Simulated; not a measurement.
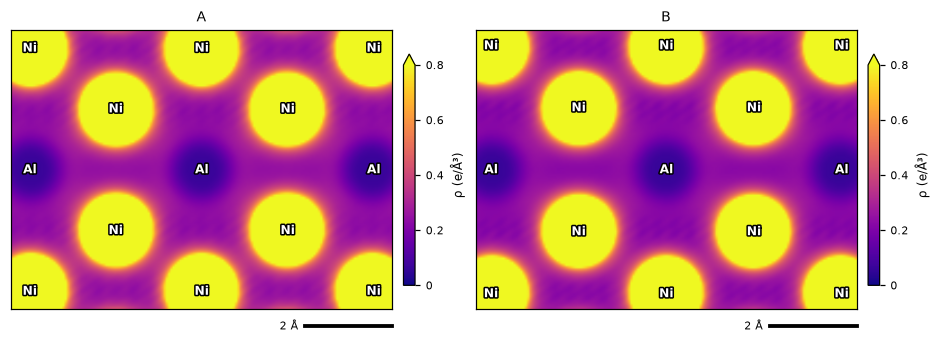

AlNi3. The valence pseudo-density of two cells that differ in size, on the (11̄0) plane of each (indices in the axes of the calculation cell), at one length scale and on one colour scale; one has 11.0 and the other 11.6 Å³ an atom.

Theory: DFT PBEsol, scalar-relativistic, plane waves, PAW.

Core electrons are frozen (PAW), and the valence fields are smoothed inside the atomic spheres.

### Which is the denser cell? Describe the effect of the change.

Panel A is the smaller cell, by 6 % in volume. From the larger cell to the smaller, the shortest Ni–Ni contact goes from 2.47 to 2.42 Å, and the density at its midpoint from 0.32 to 0.36 e/Å³; Al–Ni goes from 2.47 to 2.42 Å, and the density at its midpoint from 0.3 to 0.32 e/Å³; the pressure goes from −10 to 0.0 GPa.

Timing: of two timed runs behind this (PBEsol single point; inputs of 4 atoms), the shorter needed 4 s of wall time and the longer 31 s, on one thread of AMD EPYC 9R45 (Zen 5). The hosts were shared, so the times are rough. The program was a development build.
